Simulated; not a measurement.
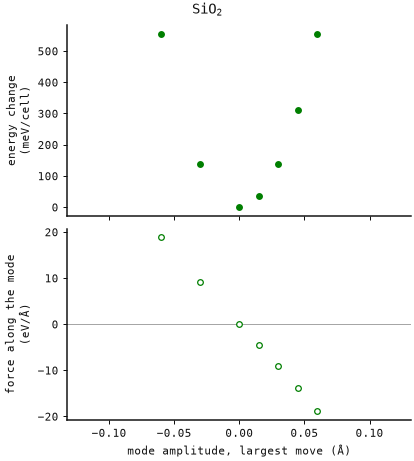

Plotted: energy change and force along the mode against mode amplitude for SiO₂, space group P6_222 (No. 180).

Structure:
```yaml
crystal:
  lattice:
    - [5.10490, 0.00000, 0.00000]
    - [-2.55245, 4.42097, 0.00000]
    - [0.00000, 0.00000, 5.58469]
  atoms:
    - { symbol: Si, position: [0.50000, 0.00000, 0.00000] }
    - { symbol: Si, position: [0.50000, 0.50000, 0.33333] }
    - { symbol: Si, position: [0.00000, 0.50000, 0.66667] }
    - { symbol: O, position: [0.41593, 0.20796, 0.16667] }
    - { symbol: O, position: [0.20796, 0.41593, 0.50000] }
    - { symbol: O, position: [0.79204, 0.20796, 0.83333] }
    - { symbol: O, position: [0.58407, 0.79204, 0.16667] }
    - { symbol: O, position: [0.79204, 0.58407, 0.50000] }
    - { symbol: O, position: [0.20796, 0.79204, 0.83333] }
```

Displacement pattern for amplitude 1 (x, y, z for each atom, in the order of the cell):
```tsv
atom	x	y	z
Si1	0.28	0.23	0.00
Si2	0.41	0.05	0.00
Si3	0.50	0.25	0.00
O4	0.03	0.12	0.07
O5	-0.78	0.03	0.63
O6	-0.30	-0.62	0.55
O7	0.03	0.12	-0.07
O8	-0.78	0.03	-0.63
O9	-0.30	-0.62	-0.55
```

Method: a normal mode of the cell frozen into a crystal at growing amplitude, by plane-wave density functional theory with PAW datasets, free energies less that of the undisturbed cell; scalar-relativistic. Level: PBE, no spin polarisation.

- wave cutoff: 420 eV
- k mesh: 6×6×4
- occupations: Gaussian
- smearing width: 0.05 eV
- k shift: (0, 0, 0) (mesh steps)
- start: relaxed

The points at mode amplitude −0.09, −0.03, 0.06 and 0.12 follow from computed ones by symmetry.

The points at mode amplitude −0.120 Å, −0.090 Å, 0.075 Å, 0.090 Å, 0.105 Å and 0.120 Å are left out of the plot. What values does the calculation give there?

```csv
"mode amplitude, largest move (Å)",energy change (meV/cell),force along the mode (eV/Å)
-0.120,2329.4,41.2
-0.090,1274.8,29.3
0.075,875.6,-23.9
0.090,1274.8,-29.3
0.105,1757.5,-35.1
0.120,2329.4,-41.2
```

Run times: 9 of the runs behind this (PBE single point; inputs of 9 atoms) needed 5.2 to 13 s of wall time each (median 9.2 s), on 2 threads of Arm Neoverse V1 or Intel Xeon at 2.6 GHz (Ice Lake). Launch command: `dft run input.yaml --threads 2 --pin off --max-ram 5120MiB --backend cpu --events-out ev --progress --plain --runs-dir out`. The hosts were shared, and the program was a development build.
